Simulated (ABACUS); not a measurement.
**Electronic-structure run of Pd (part 2 of 2)**

The same run, continued: Pd (Fm-3m, 1 atom in the cell); Kohn-Sham DFT of a periodic cell, revTPSS, SG15 ONCV 1.2 PBE, no spin polarisation (ABACUS 3.10.1); cutoff 1292.54 eV, 8×8×8 k-mesh, fermi-dirac of 0.05 eV. The structure derives from an entry of the Crystallography Open Database.

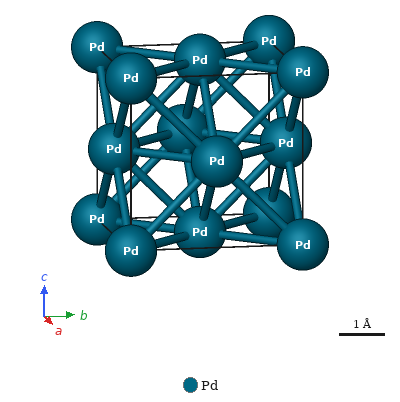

Figure 1. The input geometry (ball-and-stick view of the cell 4 times as large as that of the calculation, set on its symmetry axes, seen slightly off an axis).

What the program printed, continued
```
----------------------------------------------------------

 PW ALGORITHM --------------- ION=   1  ELEC=   6--------------------------------

 Density error is 1.06822101796e-07
                          Error Threshold = 6.62015313319e-08
----------------------------------------------------------
     Energy           Rydberg                 eV
----------------------------------------------------------
 E_KohnSham     -253.1516481187      -3444.3048725051
 E_Harris       -253.1555080914      -3444.3573901286
 E_Fermi        1.4773923025         20.1009534951
----------------------------------------------------------

 PW ALGORITHM --------------- ION=   1  ELEC=   7--------------------------------

 Density error is 3.91145376663e-10
                          Error Threshold = 5.93456121091e-10
----------------------------------------------------------
     Energy           Rydberg                 eV
----------------------------------------------------------
 E_KohnSham     -253.1516481653      -3444.3048731393
 E_KS(sigma->0) -253.1509783435      -3444.2957597459
 E_Harris       -253.1518151793      -3444.3071454814
 E_band         -9.9966948336        -136.0120109042
 E_one_elec     -75.7693127693       -1030.8943872066
 E_Hartree      49.1302601377        668.4514820952
 E_xc           -24.5872215895       -334.5263116063
 E_Ewald        -201.9240343005      -2747.3174296348
 E_entropy(-TS) -0.0013396436        -0.0182267868
 E_descf        0.0000000000         0.0000000000
 E_exx          0.0000000000         0.0000000000
 E_Fermi        1.4773242952         20.1000282084
----------------------------------------------------------

 charge density convergence is achieved
 final etot is -3444.3048731 eV
 EFERMI = 20.100028208 eV
The vacuum level is 20.834425398 eV

 STATE ENERGY(eV) AND OCCUPATIONS    NSPIN == 1
 1/29 kpoint (Cartesian) = 0.0000 0.0000 0.0000 (371 pws)
       1       -64.5380     0.00390625
       2       -29.9676     0.00390625
       3       -29.9676     0.00390625
       4       -29.9676     0.00390625
       5        12.7865     0.00390625
       6        17.1756     0.00390625
       7        17.1756     0.00390625
       8        17.1756     0.00390625
       9        18.7743     0.00390625
      10        18.7743     0.00390625
      11        37.2747        0.00000
      12        42.0893        0.00000
      13        42.0893        0.00000
      14        42.0893        0.00000
      15        46.8072        0.00000
      16        50.3232        0.00000
      17        50.3232        0.00000
      18        50.3232        0.00000
      19        56.1422        0.00000

 2/29 kpoint (Cartesian) = 0.032109 0.032109 0.032109 (381 pws)
       1       -64.5299      0.0312500
       2       -30.0292      0.0312500
       3       -29.9763      0.0312500
       4       -29.9763      0.0312500
       5        13.3365      0.0312500
       6        17.0022      0.0312500
       7        17.3491      0.0312500
       8        17.3491      0.0312500
       9        18.7066      0.0312500
      10        18.7066      0.0312500
      11        37.6794        0.00000
      12        39.2757        0.00000
      13        42.6815        0.00000
      14        42.6815        0.00000
      15        47.1564        0.00000
      16        49.1357        0.00000
      17        49.1357        0.00000
      18        51.2391        0.00000
      19        55.0715        0.00000

 3/29 kpoint (Cartesian) = 0.064218 0.064218 0.064218 (385 pws)
       1       -64.5105      0.0312500
       2       -30.1766      0.0312500
       3       -29.9974      0.0312500
       4       -29.9974      0.0312500
       5        14.4892      0.0312500
       6        17.1186      0.0312500
       7        17.4599      0.0312500
       8        17.4599      0.0312500
       9        18.9340      0.0312500
      10        18.9340      0.0312500
      11        34.5126        0.00000
      12        38.2481        0.00000
      13        43.7033        0.00000
      14        43.7033        0.00000
      15        46.0050        0.00000
      16        46.5578        0.00000
      17        46.5578        0.00000
      18        55.1773        0.00000
      19        55.1773        0.00000

 4/29 kpoint (Cartesian) = 0.096327 0.096327 0.096327 (383 pws)
       1       -64.4910      0.0312500
       2       -30.3220      0.0312500
       3       -30.0184      0.0312500
       4       -30.0184      0.0312500
       5        14.7600      0.0312500
       6        17.2308      0.0312500
       7        17.2308      0.0312500
       8        19.0678      0.0312500
       9        19.6351      0.0312471
      10        19.6351      0.0312471
      11        30.0124    2.49336e-88
      12        37.0916        0.00000
      13        42.3712        0.00000
      14        42.3712        0.00000
      15        46.5964        0.00000
      16        46.5964        0.00000
      17        48.5327        0.00000
      18        56.7224        0.00000
      19        56.7224        0.00000

 5/29 kpoint (Cartesian) = 0.12844 0.12844 0.12844 (379 pws)
       1       -64.4829      0.0156250
       2       -30.3817      0.0156250
       3       -30.0271      0.0156250
       4       -30.0271      0.0156250
       5        14.6762      0.0156250
       6        17.1034      0.0156250
       7        17.1034      0.0156250
       8        20.0054      0.0135804
       9        20.0054      0.0135804
      10        20.9258    1.05000e-09
      11        27.3773    9.63598e-66
      12        36.5290        0.00000
      13        41.3781        0.00000
      14        41.3781        0.00000
      15        47.0856        0.00000
      16        47.0856        0.00000
      17        50.7362        0.00000
      18        58.0766        0.00000
      19        58.0766        0.00000

 6/29 kpoint (Cartesian) = 0.0000 0.0000 0.064218 (382 pws)
       1       -64.5272      0.0234375
       2       -30.0272      0.0234375
       3       -29.9904      0.0234375
       4       -29.9904      0.0234375
       5        13.5200      0.0234375
       6        16.7782      0.0234375
       7        17.5188      0.0234375
       8        17.5188      0.0234375
       9        18.3804      0.0234375
      10        18.9357      0.0234375
      11        38.0367        0.00000
      12        40.0951        0.00000
      13        41.3574        0.00000
      14        41.3574        0.00000
      15        48.6966        0.00000
      16        48.6966        0.00000
      17        50.2034        0.00000
      18        51.1099        0.00000
      19        51.2422        0.00000

[... levels at 23 further k points ...]

------------------------------------------------------------------------------------------
 TOTAL-FORCE (eV/Angstrom)
------------------------------------------------------------------------------------------
                       Pd1         0.0000000000         0.0000000000         0.0000000000
------------------------------------------------------------------------------------------

----------------------------------------------------------------
 TOTAL-STRESS (KBAR)
----------------------------------------------------------------
       -24.5060975347         0.0000000000        -0.0000000000
        -0.0000000000       -24.5060975347        -0.0000000000
         0.0000000000        -0.0000000000       -24.5060975347
----------------------------------------------------------------
 TOTAL-PRESSURE: -24.506098 KBAR

 --------------------------------------------
 !FINAL_ETOT_IS -3444.3048731393287198 eV
 --------------------------------------------
```

Standard output
```
ABACUS v3.10.1

               Atomic-orbital Based Ab-initio Computation at UStc

 dft_functional readin is: MGGA_X_REVTPSS+MGGA_C_REVTPSS
 dft_functional in pseudopot file is: PBE
 Please make sure this is what you need

%%%%%%%%%%%%%%%%%%%%%%%%%%%%%%%%%%%%%%%%%%%%%%%%%%%%%%%%%%%%%%%%%%%%%%%%%%%%%%%%%%%%%%%%%%%%%%%%%%%%%%%%%
 Warning: the number of valence electrons in pseudopotential > 10 for Pd: [Kr] 4d10
 Pseudopotentials with additional electrons can yield (more) accurate outcomes, but may be less efficient.
 If you're confident that your chosen pseudopotential is appropriate, you can safely ignore this warning.
%%%%%%%%%%%%%%%%%%%%%%%%%%%%%%%%%%%%%%%%%%%%%%%%%%%%%%%%%%%%%%%%%%%%%%%%%%%%%%%%%%%%%%%%%%%%%%%%%%%%%%%%%

 UNIFORM GRID DIM        : 36 * 36 * 36
 UNIFORM GRID DIM(BIG)   : 36 * 36 * 36
func,idMGGA_X_REVTPSS 212
func,idMGGA_C_REVTPSS 241
 ---------------------------------------------------------
 Self-consistent calculations for electrons
 ---------------------------------------------------------
 SPIN    KPOINTS         PROCESSORS  THREADS
 1       29              4           4
 ---------------------------------------------------------
 Use plane wave basis
 ---------------------------------------------------------
 ELEMENT NATOM       XC
 Pd      1
 ---------------------------------------------------------
 Initial plane wave basis and FFT box
 ---------------------------------------------------------
 -------------------------------------------
 SELF-CONSISTENT :
 -------------------------------------------
 START CHARGE      : atomic
 ITER       ETOT/eV          EDIFF/eV         DRHO         DKIN
 DA1     -3.44396023e+03   0.00000000e+00   4.2405e-03   5.1146e-01
 DA2     -3.44427658e+03  -3.16347843e-01   6.1136e-04   1.4637e-01
 DA3     -3.44429659e+03  -2.00097113e-02   5.5077e-04   9.1701e-02
 DA4     -3.44430446e+03  -7.87834123e-03   4.8769e-05   1.7348e-02
 DA5     -3.44430481e+03  -3.50093672e-04   1.1916e-05   3.6513e-03
 DA6     -3.44430487e+03  -5.83720309e-05   1.0682e-07   2.1289e-04
 DA7     -3.44430487e+03  -6.34193841e-07   3.9115e-10   2.0084e-04
----------------------------------------------------------------
 TOTAL-STRESS (KBAR)
----------------------------------------------------------------
       -24.5060975347         0.0000000000        -0.0000000000
        -0.0000000000       -24.5060975347        -0.0000000000
         0.0000000000        -0.0000000000       -24.5060975347
----------------------------------------------------------------
 TOTAL-PRESSURE: -24.506098 KBAR
```

This output came from the following input.

The input
```python
"""ABACUS run from a structure file: ASE reads it, the script writes STRU, KPT and INPUT."""
import re
import subprocess
from ase.io import read
from ase.units import Bohr

atoms = read("Pd.xyz")
atoms = atoms[(-atoms.numbers).argsort(kind="stable")]  # ABACUS lists atoms element by element
pseudo = {'Pd': 'Pd_ONCV_PBE-1.2.upf'}
orbital = {}
magmoms = None
kmesh = [8, 8, 8]
params = {
    'suffix': 'Pd',
    'calculation': 'scf',
    'basis_type': 'pw',
    'pseudo_dir': './',
    'symmetry': 1,
    'dft_functional': 'MGGA_X_REVTPSS+MGGA_C_REVTPSS',
    'ecutwfc': 95,
    'pseudo_rcut': 10,
    'nspin': 1,
    'nbands': 19,
    'ks_solver': 'dav',
    'smearing_method': 'fd',
    'smearing_sigma': 0.00367493,
    'scf_thr': 1e-08,
    'scf_nmax': 100,
    'mixing_type': 'broyden',
    'mixing_beta': 0.7,
    'cal_force': 1,
    'cal_stress': 1,
    'mixing_tau': 1,
    'out_chg': 1,
    'out_pot': 2,
    'out_elf': 1,
}

symbols = atoms.get_chemical_symbols()
elements = list(dict.fromkeys(symbols))
lines = ["ATOMIC_SPECIES"] + [f"{e} {atoms.get_masses()[symbols.index(e)]:.4f} {pseudo[e]}" for e in elements]
if orbital:
    lines += ["", "NUMERICAL_ORBITAL"] + [orbital[e] for e in elements]
lines += ["", "LATTICE_CONSTANT", f"{1 / Bohr:.10f}", "", "LATTICE_VECTORS"]
lines += [" ".join(f"{x:.10f}" for x in v) for v in atoms.cell]
lines += ["", "ATOMIC_POSITIONS", "Direct"]
for e in elements:
    lines += ["", e, "0.0", str(symbols.count(e))]
    for i, p in enumerate(atoms.get_scaled_positions(wrap=False)):
        if symbols[i] == e:
            mag = "" if magmoms is None else " mag " + " ".join(str(x) for x in (magmoms[i] if isinstance(magmoms[i], list) else [magmoms[i]]))
            lines.append(" ".join(f"{x:.10f}" for x in p) + " 1 1 1" + mag)
open("STRU", "w").write("\n".join(lines) + "\n")
open("KPT", "w").write("K_POINTS\n0\nGamma\n%d %d %d 0 0 0\n" % tuple(kmesh))
open("INPUT", "w").write("INPUT_PARAMETERS\n" + "".join(f"{k:<20s}{v}\n" for k, v in params.items()))

done = subprocess.run(['mpirun', '-np', '4', 'abacus'])
if done.returncode:
    raise SystemExit(done.returncode)
log = open("OUT.Pd/running_scf.log").read()
print("final energy (eV):", re.findall(r"FINAL_ETOT_IS (\S+)", log))
```

File Pd.xyz
```
1
Lattice="0.0000000000 1.9465000000 1.9465000000 1.9465000000 0.0000000000 1.9465000000 1.9465000000 1.9465000000 0.0000000000" Properties=species:S:1:pos:R:3 pbc="T T T"
Pd     0.0000000000      0.0000000000      0.0000000000
```

File INPUT
```
INPUT_PARAMETERS
suffix              Pd
calculation         scf
basis_type          pw
pseudo_dir          ./
symmetry            1
dft_functional      MGGA_X_REVTPSS+MGGA_C_REVTPSS
ecutwfc             95
pseudo_rcut         10
nspin               1
nbands              19
ks_solver           dav
smearing_method     fd
smearing_sigma      0.00367493
scf_thr             1e-08
scf_nmax            100
mixing_type         broyden
mixing_beta         0.7
cal_force           1
cal_stress          1
mixing_tau          1
out_chg             1
out_pot             2
out_elf             1
```

File STRU
```
ATOMIC_SPECIES
Pd 106.4200 Pd_ONCV_PBE-1.2.upf

LATTICE_CONSTANT
1.8897261258

LATTICE_VECTORS
0.0000000000 1.9465000000 1.9465000000
1.9465000000 0.0000000000 1.9465000000
1.9465000000 1.9465000000 0.0000000000

ATOMIC_POSITIONS
Direct

Pd
0.0
1
0.0000000000 0.0000000000 -0.0000000000 1 1 1
```

File KPT
```
K_POINTS
0
Gamma
8 8 8 0 0 0
```

Launched with:
```bash
OMP_NUM_THREADS=1 python run_abacus.py > log
```

Summary

```json
{"quantity": "outcome", "value": "converged"}
{"quantity": "space group (tolerance 0.01 Å)", "value": "Fm-3m (225)"}
{"quantity": "electrons treated", "value": "18"}
{"quantity": "free energy", "value": "−3444.3049 eV"}
{"quantity": "Fermi energy of the self-consistent step", "value": "20.100 eV"}
{"quantity": "gap on the k-point mesh", "value": "none (metallic)"}
{"quantity": "pressure", "value": "−2.45 GPa"}
{"quantity": "largest force (length of the vector)", "value": "under 0.001 eV/Å"}
{"quantity": "hardware", "value": "4 threads of Intel Xeon (Sapphire Rapids), 16 GiB of memory available, shared host"}
```
